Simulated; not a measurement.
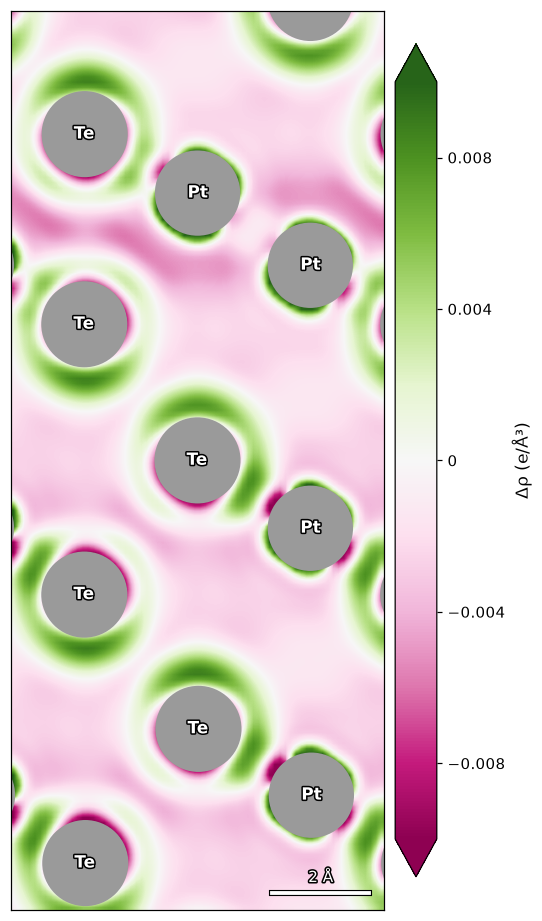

Te$_{3}$Pt$_{2}$: difference of two self-consistent densities at the same geometry, ρ(r2SCAN) − ρ(PBEsol), on the (010) plane of the conventional cell. Grey discs cover the cores, where the PAW densities can't be compared. Cores are masked to 0.9 Å (Te) and 0.9 Å (Pt).

Space group C2/m. Spin-orbit coupling, left out here, splits and shifts the levels of such heavy elements, by tenths of an eV up to several eV. The cell comes from a database of computed structures, not from a measurement.

Both runs: unnamed code, scalar-relativistic, plane waves and PAW, same cutoff, k-points and PAW files (made with PBE).

What differs between the two levels of theory?

Against PBEsol, and outside the masked cores, the largest gain lies at the edge of the masked core of Pt, and the largest loss lies at the edge of the masked core of Pt.
Bader charges are Te +0.26 to +0.37 and Pt −0.50 to −0.40 e with PBEsol and Te +0.22 to +0.34 and Pt −0.44 to −0.36 e with r2SCAN.
At this volume the pressure is −3 GPa with PBEsol and 0 GPa with r2SCAN.

Run times: 120 s (r2SCAN) and 110 s (base cell), on 2 threads of Intel(R) Xeon(R) Platinum 8259CL CPU @ 2.50GHz (Skylake/Cascade Lake), on a shared host.
